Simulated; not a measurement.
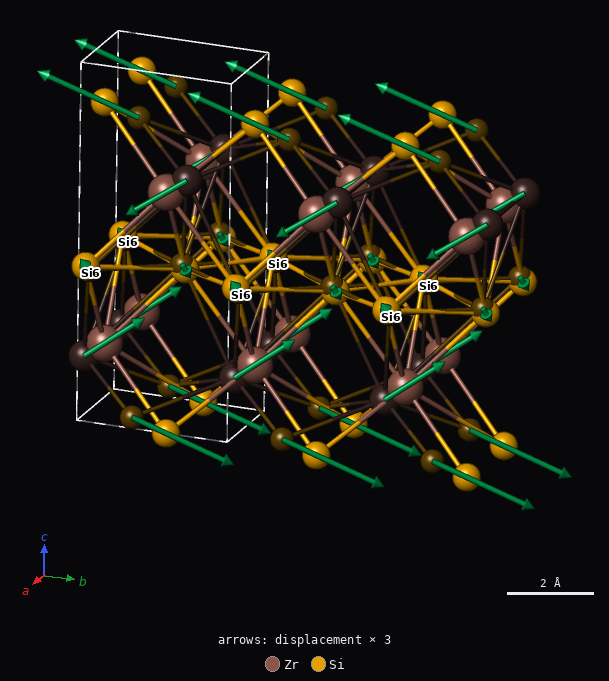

This is a relaxation of crystalline ZrSi₂ (set up in P1). The starting structure is drawn faded, the final one solid; green arrows show the displacements, magnified 3 times.

Style: ball-and-stick. Shown: the cell of the calculation, reduced to other axes, repeated 2 × 3 × 1 with one cell outlined, slightly off an axis. Lengths and directions refer to the drawn axes.

Case: cell sheared at random, sigma 0.1, atoms nudged by 0.01 Å; relaxed back.

These are results of an electronic-structure code, DFT PBEsol, scalar-relativistic, plane waves, PAW, not measurements.

The input:
```yaml
crystal:
  lattice:
    - [2.1655278345, -8.6465372003, -0.3717294801]
    - [1.3987590134, 8.4531190918, 0.1331133813]
    - [-0.2374800585, 0.1267407617, 3.1301118824]
  atoms:
    - { symbol: Zr, position: [0.894324872, 0.102137866, 0.7501618415] }
    - { symbol: Zr, position: [0.1034699299, 0.89276336, 0.2485958349] }
    - { symbol: Si, position: [0.5508823585, 0.444364936, 0.752880041] }
    - { symbol: Si, position: [0.4507682294, 0.5579159243, 0.2499247027] }
    - { symbol: Si, position: [0.250244368, 0.7522099357, 0.7493702365] }
    - { symbol: Si, position: [0.7503102421, 0.2506079781, 0.2490673435] }
basis:
  ecutwfc: 420
kpoints:
  mp_grid: { grid: [10, 10, 10] }
hamiltonian:
  xc: pbesol
scf:
  occupations: { method: gaussian, width: 0.15 }
output:
  forces: true
  stress: true
  eigenvalues: true
  write_density: true
  write_potential: true
  elf: true
  volumetric_format: npy
relax:
  adjacent_minimum: "off"
  f_tol: 0.01
  max_steps: 80
```

Run as
```bash
dft run input.yaml --threads 2 --pin off --max-ram 5120MiB --backend cpu --events-out ev --progress --plain --runs-dir out
```

Question: Which element moves most?

Answer: Silicon: up to 0.90 Å, against 0.58 Å for zirconium.

Question: Describe the change and its energy.

Answer: The largest moves, 0.90 Å, are those of Si3 and Si4. Si4 goes roughly along [−1 3 −1]. By element the largest moves are Si 0.90 Å, Zr 0.58 Å. The cell doesn't change. Near-neighbour distances that change, for instance: Si3–Si4 4.325 → 2.586 Å, Si3–Si4 (another image) 4.029 → 2.786 Å, Zr1–Si4 2.574 → 3.215 Å, Zr2–Si3 2.587 → 3.215 Å. Among the angles between lasting bonds that change: Zr1–Si4–Si3 130.2° → 90.5°, Zr1–Si4–Zr2 85.5° → 124.1°, Zr1–Si3–Zr2 86.0° → 124.1°. Within 0.06 Å the space group is P-1 at the start and P-1 at the end; at a tighter tolerance it can be lower. The energy falls by 1.843 eV per cell of the calculation in 9 accepted moves (11 points after the start). The largest force component goes from 2.4 to 0.0055 eV/Å. The line search rejected the trial step at point 8 of the run, counted from 0. 1 step only repeated the SCF at the same geometry.

Timing: the PBEsol relaxation behind this (6 atoms in its input) needed 6.5 min of wall time on 2 threads of Intel Xeon 6975P-C (Granite Rapids), with a peak memory of 1.3 GiB. The host was shared, and the program was a development build.
